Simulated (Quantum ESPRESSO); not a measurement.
**Relaxation of cell and atoms, with input and output: MnNi$_{3}$**

The run: relaxation of cell and atoms of MnNi$_{3}$ (4 atoms in the cell). Method and program: Kohn-Sham DFT of a periodic cell, PBEsol, GBRV 1.5 PBEsol, spin-polarised (Quantum ESPRESSO 7.5).

The structure derives from an entry of the Crystallography Open Database.

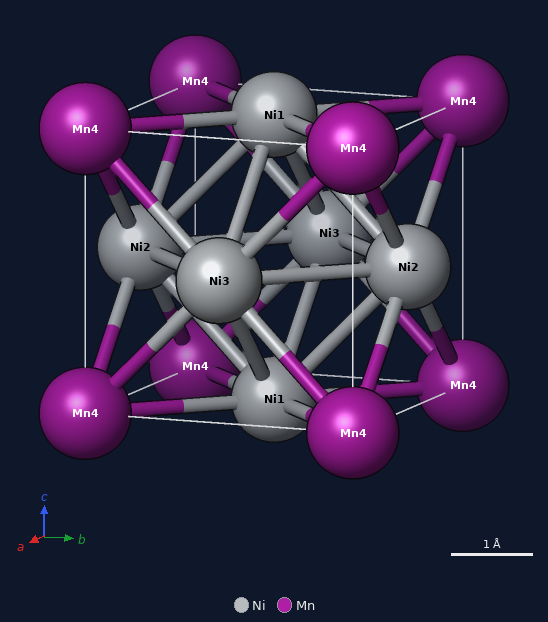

The input geometry (ball-and-stick view of the cell of the calculation, seen slightly off an axis; atoms are numbered from 1 in the order of the input). An atom can appear more than once, as a periodic image.

### Input
```python
import numpy as np
from ase.calculators.espresso import Espresso, EspressoProfile
from ase.io import read

atoms = read('POSCAR')
atoms.set_initial_magnetic_moments([1.0, 1.0, 1.0, 4.0])

input_data = {
    'control': {'calculation': 'scf', 'prefix': 'pwscf', 'outdir': './tmp', 'tprnfor': True, 'tstress': True, 'disk_io': 'low'},
    'system': {'ecutwfc': 45.0, 'ecutrho': 360.0, 'nbnd': 49, 'occupations': 'smearing', 'smearing': 'fd', 'degauss': 0.00367493, 'nspin': 2},
    'electrons': {'conv_thr': 8e-10, 'electron_maxstep': 120, 'mixing_beta': 0.3},
}
pseudopotentials = {'Ni': 'ni_pbesol_v1.4.uspp.F.UPF', 'Mn': 'mn_pbesol_v1.5.uspp.F.UPF'}
profile = EspressoProfile(command='mpirun -n 2 pw.x -nk 2', pseudo_dir='pseudo')
dft = Espresso(profile=profile, input_data=input_data, pseudopotentials=pseudopotentials, kpts=(3, 3, 3), koffset=(0, 0, 0))
atoms.calc = dft

from ase.optimize import BFGS
from ase.filters import FrechetCellFilter
done = BFGS(FrechetCellFilter(atoms), trajectory='opt.traj').run(fmax=0.02, steps=30)
print('converged', done)
print('cell (A)', np.round(atoms.cell.cellpar(), 5))
print(f'energy {atoms.get_potential_energy():.8f} eV')
print('forces (eV/A)')
print(np.round(atoms.get_forces(), 6))
print('stress (eV/A^3, Voigt)')
print(np.round(atoms.get_stress(), 8))
print(f'Fermi level {dft.get_fermi_level():.4f} eV')
```

### File POSCAR
```
MnNi3
1.0
    3.5930000000      0.0000000000      0.0000000000
    0.0000000000      3.5930000000      0.0000000000
    0.0000000000      0.0000000000      3.5930000000
Ni Mn
3 1
Direct
    0.5000000000      0.5000000000      0.0000000000
    0.5000000000      0.0000000000      0.5000000000
    0.0000000000      0.5000000000      0.5000000000
    0.0000000000      0.0000000000      0.0000000000
```

Run as:
```bash
OMP_NUM_THREADS=1 python run.py
```

### Log
```
Step          Energy          fmax
BFGS:    0   -16876.126975        1.052364
BFGS:    1   -16876.170719        0.923203
BFGS:    2   -16876.296828        0.133372
BFGS:    3   -16876.300421        0.013874
converged True
cell (A) [ 3.49648  3.49648  3.49648 90.      90.      90.     ]
energy -16876.30042064 eV
forces (eV/A)
[[0. 0. 0.]
 [0. 0. 0.]
 [0. 0. 0.]
 [0. 0. 0.]]
stress (eV/A^3, Voigt)
[ 0.00129827  0.00129827  0.00129827 -0.         -0.         -0.        ]
Fermi level 18.5585 eV
```

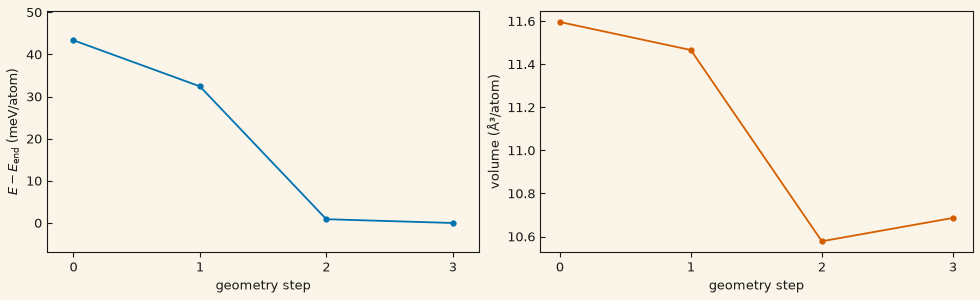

Progress of the relaxation, step by step (steps are counted from 0).

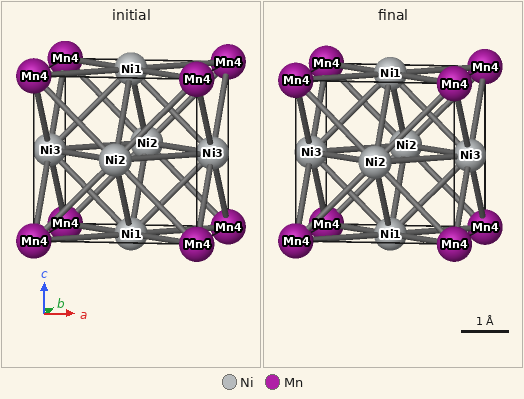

Before (left) and after (right) the relaxation, at one scale (ball-and-stick view of the cell of the calculation, seen slightly off an axis). After 3 geometry steps the energy has fallen by 43.4 meV per atom. All forces vanish by symmetry, so only the cell relaxes. The atoms keep their places relative to the cell (all moves are under 0.005 Å). The drawn cell changes as follows: a = b = c 3.593 → 3.496 Å (−2.7 %); the volume changes by −7.8 %. Among the contacts that change: Ni1–Mn4 2.541 → 2.472 Å, Ni1–Ni2 2.541 → 2.472 Å. The space group stays Pm-3m (No. 221). (Atoms are counted from 1 in the order of the input.)

### Summary

| quantity | value |
| --- | --- |
| outcome | converged |
| space group (tolerance 0.01 Å) | Pm-3m (221) |
| electrons treated | 69 |
| free energy | −16876.3019 eV |
| Fermi energy | 18.559 eV |
| gap on the k-point mesh | none (metallic) |
| net moment of the cell | 4.48 μB |
| integrated absolute moment | 4.87 μB |
| pressure | −0.21 GPa |
| final volume | 42.75 Å³ |
| largest force (length of the vector) at the end | under 0.001 eV/Å |
| final cell | a = 3.496 Å, b = 3.496 Å, c = 3.496 Å, α = 90.00°, β = 90.00°, γ = 90.00° |
| hardware | 2 threads of Arm Neoverse V1, 24 GiB of memory available, shared host |
| wall time | 86 s (CPU time 2.9 min) |
| peak memory | 0.26 GiB |

Points of doubt noted for this run: coarse mesh. The k-point mesh may be coarse for a cell of this size, so the results may not be converged.
